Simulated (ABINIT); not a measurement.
## Optical-spectrum calculation, with input and output: Sb (part 1 of 2)

Sb (Im-3m, 1 atom in the cell), computed with Kohn-Sham DFT of a periodic cell, LDA, PseudoDojo NC SR LDA v0.4 stringent, no spin polarisation (ABINIT 10.8.3).

The structure derives from a Materials Project entry.

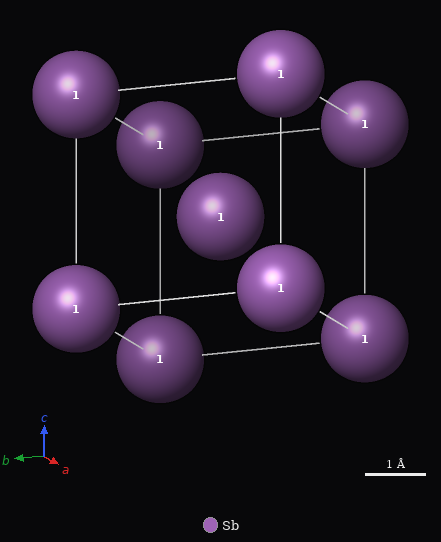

*The structure (spheres-only view of the cell 2 times as large as that of the calculation, set on its symmetry axes, seen at an oblique angle; atoms are numbered from 1 in the order of the input). An atom can appear more than once, as a periodic image.*

**Key numbers**

```csv
quantity,value
outcome,converged
space group (tolerance 0.01 Å),Im-3m (229)
electrons treated,23
free energy,−6878.9531 eV
Fermi energy,9.563 eV
pressure,−12.74 GPa
largest force (length of the vector),under 0.001 eV/Å
hardware,"1 thread of Intel Xeon (Granite Rapids), 32 GiB of memory available, shared host"
wall time,66 s
peak memory,0.94 GiB
```

Points of doubt noted for this run: no intraband term. The cell is under a tension of 12.7 GPa at this level, so it is not at its volume of zero pressure.

**The input**
```
# Datasets
ndtset 3

# Pseudopotentials
pp_dirpath "./"
pseudos "Sb.upf"

# Structure
acell 3.2412574934 3.2412574934 3.2412574934 Angstrom
rprim
    -0.5773502692     0.5773502692     0.5773502692
     0.5773502692    -0.5773502692     0.5773502692
     0.5773502692     0.5773502692    -0.5773502692
ntypat 1
znucl 51
natom 1
typat 1
xred
            0.0            0.0            0.0

# Plane-wave basis
ecut 40.0

# k points
ngkpt 8 8 8
nshiftk 2
shiftk
     0.2500000000     0.2500000000     0.2500000000
    -0.2500000000    -0.2500000000    -0.2500000000
istwfk *1

# Exchange and correlation
ixc 7

# Bands and occupations
occopt 3
tsmear 0.05 eV

# SCF cycle
nstep 80

# Output
iomode 3
prteig 0
prtebands 0

# Dataset 1: ground state
nband1 16
tolvrs1 1.0e-12
prtden1 1
prtwf1 0
kptopt1 1

# Dataset 2: empty bands at fixed density
iscf2 -3
getden2 1
nband2 24
nbdbuf2 4
tolwfr2 1.0e-12
nstep2 120
prtden2 0
kptopt2 1

# Dataset 3: wave functions and velocity matrix elements in the full zone
optdriver3 8
wfk_task3 "wfk_optics_fullbz"
getwfk3 2
nband3 20
kptopt3 1
prtevk3 1
inclvkb3 2
```

**File optic.abi**
```
&FILES
 ddkfile_1 = 'runo_DS3_1_EVK.nc',
 ddkfile_2 = 'runo_DS3_2_EVK.nc',
 ddkfile_3 = 'runo_DS3_3_EVK.nc',
 wfkfile = 'runo_DS3_WFK.nc'
/
&PARAMETERS
 broadening = 0.003675,
 domega = 0.002,
 maxomega = 0.8,
 scissor = 0.000000,
 tolerance = 0.002
/
&COMPUTATIONS
 num_lin_comp = 1,
 lin_comp = 11,
 num_nonlin_comp = 0
/
```

Launch command:
```bash
abinit run.abi > log 2>&1
optic optic.abi > optic.log 2>&1
```

**The program's output**
```
.Version 10.8.3 of ABINIT
 DATASET    1 : space group Im -3 m (#229); Bravais cI (body-center cubic)
================================================================================
 Values of the parameters that define the memory need for DATASET  1.
     intxc =       0    ionmov =       0      iscf =       7    lmnmax =       6
     lnmax =       6     mgfft =      36  mpssoang =       3    mqgrid =    3001
     natom =       1  nloc_mem =       1    nspden =       1   nspinor =       1
    nsppol =       1      nsym =      48    n1xccc =    2501    ntypat =       1
    occopt =       3   xclevel =       1
       mpw =        2160          nfft =       46656          nkpt =          40
================================================================================
================================================================================

 DATASET    2 : space group Im -3 m (#229); Bravais cI (body-center cubic)
================================================================================
 Values of the parameters that define the memory need for DATASET  2.
     intxc =       0    ionmov =       0      iscf =      -3    lmnmax =       6
     lnmax =       6     mgfft =      36  mpssoang =       3    mqgrid =    3001
     natom =       1  nloc_mem =       1    nspden =       1   nspinor =       1
    nsppol =       1      nsym =      48    n1xccc =    2501    ntypat =       1
    occopt =       3   xclevel =       1
       mpw =        2160          nfft =       46656          nkpt =          40
================================================================================
================================================================================

 DATASET    3 : space group Im -3 m (#229); Bravais cI (body-center cubic)
================================================================================
 Values of the parameters that define the memory need for DATASET  3.
     intxc =       0    ionmov =       0      iscf =       7    lmnmax =       6
     lnmax =       6     mgfft =      36  mpssoang =       3    mqgrid =    3001
     natom =       1  nloc_mem =       1    nspden =       1   nspinor =       1
    nsppol =       1      nsym =      48    n1xccc =    2501    ntypat =       1
    occopt =       3   xclevel =       1
       mpw =        2160          nfft =       46656          nkpt =          40
================================================================================
================================================================================

--------------------------------------------------------------------------------
------------- Echo of variables that govern the present computation ------------
--------------------------------------------------------------------------------
 -outvars: echo values of preprocessed input variables --------
            acell      6.1250889661E+00  6.1250889661E+00  6.1250889661E+00 Bohr
              amu      1.21753000E+02
             ecut      4.00000000E+01 Hartree
           getden1          0
           getden2          1
           getden3          0
           getwfk1          0
           getwfk2          0
           getwfk3          2
             iscf1          7
             iscf2         -3
             iscf3          7
              ixc           7
           jdtset        1    2    3
         kptrlatt        8    0    8      0    8    8     -8   -8    0
          kptrlen      5.65811482E+01
            natom           1
            nband1         16
            nband2         24
            nband3         20
           nbdbuf1          0
           nbdbuf2          4
           nbdbuf3          0
           ndtset           3
            ngfft          36      36      36
             nkpt          40
            nstep1         80
            nstep2        120
            nstep3         80
             nsym          48
           ntypat           1
           occopt           3
        optdriver1          0
        optdriver2          0
        optdriver3          8
           prtden1          1
           prtden2          0
           prtden3          1
        prtebands           0
           prteig           0
           prtevk1          0
           prtevk2          0
           prtevk3          1
            prtwf1          0
            prtwf2          1
            prtwf3          1
            rprim     -5.7735026920E-01  5.7735026920E-01  5.7735026920E-01
                       5.7735026920E-01 -5.7735026920E-01  5.7735026920E-01
                       5.7735026920E-01  5.7735026920E-01 -5.7735026920E-01
           shiftk      5.00000000E-01  5.00000000E-01 -5.00000000E-01
          spgroup         229
           tolvrs1     1.00000000E-12
           tolvrs2     0.00000000E+00
           tolvrs3     0.00000000E+00
           tolwfr1     0.00000000E+00
           tolwfr2     1.00000000E-12
           tolwfr3     0.00000000E+00
           tsmear      1.83746611E-03 Hartree
            typat      1
         wfk_task1          0
         wfk_task2          0
         wfk_task3          7
            znucl       51.00000

================================================================================

 chkinp: Checking input parameters for consistency, jdtset=   1.

 chkinp: Checking input parameters for consistency, jdtset=   2.

 chkinp: Checking input parameters for consistency, jdtset=   3.

================================================================================
== DATASET  1 ==================================================================

--- !DatasetInfo
iteration_state: {dtset: 1, }
dimensions: {natom: 1, nkpt: 40, mband: 16, nsppol: 1, nspinor: 1, nspden: 1, mpw: 2160, }
cutoff_energies: {ecut:  40.0, pawecutdg:  -1.0, }
electrons: {nelect:   2.30000000E+01, charge:   0.00000000E+00, occopt:   3.00000000E+00, tsmear:   1.83746611E-03, }
meta: {optdriver: 0, ionmov: 0, optcell: 0, iscf: 7, paral_kgb: 0, }
...

 Exchange-correlation functional for the present dataset will be:
  LDA: Perdew-Wang 92 LSD fit to Ceperley-Alder data - ixc=7
  J.P.Perdew and Y.Wang, PRB 45, 13244 (1992)

 Real(R)+Recip(G) space primitive vectors, cartesian coordinates (Bohr,Bohr^-1):
 R(1)= -3.5363218  3.5363218  3.5363218  G(1)=  0.0000000  0.1413898  0.1413898
 R(2)=  3.5363218 -3.5363218  3.5363218  G(2)=  0.1413898  0.0000000  0.1413898
 R(3)=  3.5363218  3.5363218 -3.5363218  G(3)=  0.1413898  0.1413898  0.0000000
 Unit cell volume ucvol=  1.7689490E+02 bohr^3
 Angles (23,13,12)=  1.09471221E+02  1.09471221E+02  1.09471221E+02 degrees

 getcut: wavevector=  0.0000  0.0000  0.0000  ngfft=  36  36  36
         ecut(hartree)=     40.000   => boxcut(ratio)=   2.06441

--- Pseudopotential description ------------------------------------------------
- pspini: atom type   1  psp file is ./Sb.upf
  51.00000  23.00000  180309                  znucl, zion, pspdat
12 -1012 2 -1 1416                            pspcod,pspxc,lmax,lloc,mmax
     nproj     2     2     2

   6.51289345E+02                                ecore*ucvol(ha*bohr**3)
--------------------------------------------------------------------------------

================================================================================

--- !BeginCycle
iteration_state: {dtset: 1, }
solver: {iscf: 7, nstep: 80, nline: 4, wfoptalg: 0, }
tolerances: {tolvrs: 1.00E-12, }
...

     iter   Etot(hartree)      deltaE(h)  residm     vres2
 ETOT  1  -252.70916298534    -2.527E+02 2.288E-01 7.659E-01
 ETOT  2  -252.79641190412    -8.725E-02 7.016E-03 1.555E+00
 ETOT  3  -252.79672432979    -3.124E-04 1.340E-03 4.849E-01
 ETOT  4  -252.79686329484    -1.390E-04 3.479E-04 7.156E-04
 ETOT  5  -252.79686354922    -2.544E-07 3.718E-04 1.879E-06
 ETOT  6  -252.79686354958    -3.578E-10 1.336E-04 3.148E-07
 ETOT  7  -252.79686354967    -9.106E-11 1.338E-04 3.409E-11
 ETOT  8  -252.79686354967     3.411E-13 9.489E-05 2.547E-11
 ETOT  9  -252.79686354969    -1.691E-11 9.676E-05 6.929E-14

 At SCF step    9       vres2   =  6.93E-14 < tolvrs=  1.00E-12 =>converged.

 Cartesian components of stress tensor (hartree/bohr^3)
  sigma(1 1)=  4.33091065E-04  sigma(3 2)=  0.00000000E+00
  sigma(2 2)=  4.33091065E-04  sigma(3 1)=  0.00000000E+00
  sigma(3 3)=  4.33091065E-04  sigma(2 1)=  0.00000000E+00
```
